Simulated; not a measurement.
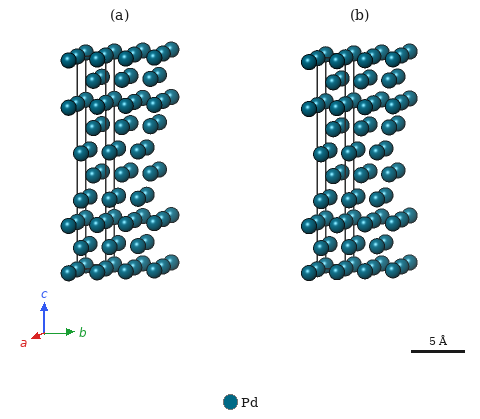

The structure of solid Pd (a generated structure, set up in R-3m) (coarse preliminary run) before (left) and after (right) a relaxation, at one scale.

Style: spheres-only. Shown: the conventional cell (3 times the calculation's cell), repeated 2 × 3 × 1 with one cell outlined, slightly off an axis. Lengths and directions refer to the drawn axes.

Case: Ag → Pd on all its sites, cell and atoms relaxed.

The calculation used DFT PBEsol, scalar-relativistic, plane waves, PAW. Settings: plane-wave cutoff 420 eV; k-point mesh 12 × 12 × 12; occupations gaussian; smearing width 0.1 eV; no spin polarisation; cell and atoms relaxed; force threshold 0.05 eV/Å; at most 60 steps.

Describe what moved and what it gained.

Answer. Over 2 accepted moves (4 points after the start) the energy falls by 20.6 meV per atom. Largest force component: 0.039 eV/Å at the start, 0.0027 eV/Å at the end. Pressure: −8.48 GPa at the start and 0.22 GPa at the end. The line search rejected the trial step at point 1 of the run, counted from 0. At 1 point the geometry stayed and the basis and grid were re-selected for the new cell (energy shift of 0.3 meV per atom at most each time). The atoms keep their places relative to the cell (all moves are under 0.005 Å). Cell: a = b 2.787 → 2.732 Å (−2.0 %), c 20.462 → 20.284 Å (−0.9 %). Volume −4.8 %. Some distances before and after: Pd–Pd 2.787 → 2.732 Å, Pd–Pd 2.789 → 2.758 Å. The space group stays R-3m (No. 166).

Timing: the PBEsol cell relaxation behind this (3 atoms in its input) took 53 s on one thread of Arm Neoverse V2, with a peak memory of 0.47 GiB. Launch command: `dft run input.yaml --threads 1 --pin off --max-ram 2560MiB --backend cpu --events-out ev --progress --plain --runs-dir out`. The host was shared, so the time is rough. The program was a development build.
